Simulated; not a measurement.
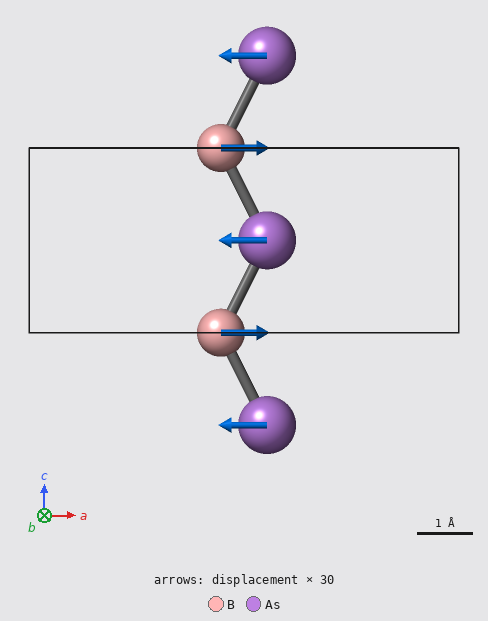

A relaxation of a wire of composition BAs. The starting structure is drawn; blue arrows show the displacements (the part carried along by the change of the cell is left out), magnified 30 times.

A ball-and-stick model of the cell of the calculation, with the vacuum cut short, seen along the b axis.

Case: zigzag chain of atoms.

The calculation used an electronic-structure code, DFT PBE, scalar-relativistic, plane waves, PAW. Set-up: plane-wave cutoff 420 eV; k-point mesh 1 × 1 × 19; occupations gaussian; smearing width 0.05 eV; collinear spin; cell relaxed at fixed a, b, alpha, beta, gamma; force threshold 0.01 eV/Å; at most 45 steps.

What did the optimiser do to the structure, and how much energy did it gain?

The largest moves relative to the structure's centre, 0.030 Å, are those of B and As atoms. Largest moves by element: B 0.030 Å, As 0.030 Å. Along the periodic axis the drawn cell goes c 3.373 → 3.416 Å (+1.3 %). Near-neighbour distances that change, for instance: As–B 1.886 → 1.879 Å. Among the angles between lasting bonds that change: As–B–As 126.9° → 130.7°, B–As–B 126.9° → 130.7°. After 3 accepted moves (4 points after the start) the energy has fallen by 11.8 meV per cell of the calculation. The largest force component goes from 0.26 to 0.0024 eV/Å. The SCF was repeated once at an unchanged geometry on a basis and grid sized afresh for the cell, which shifted the energy by 0.2 meV per cell of the calculation at most. The program noted that the starting moments weren't kept.

Time and hardware: the PBE cell relaxation behind this (2 atoms in its input) took 47 s (wall time) on 2 threads of Arm Neoverse V2, with a peak memory of 0.51 GiB. Command: `dft run input.yaml --threads 2 --pin off --max-ram 5120MiB --backend cpu --events-out ev --progress --plain --runs-dir out`. The host was shared with other jobs. The program was a development build.
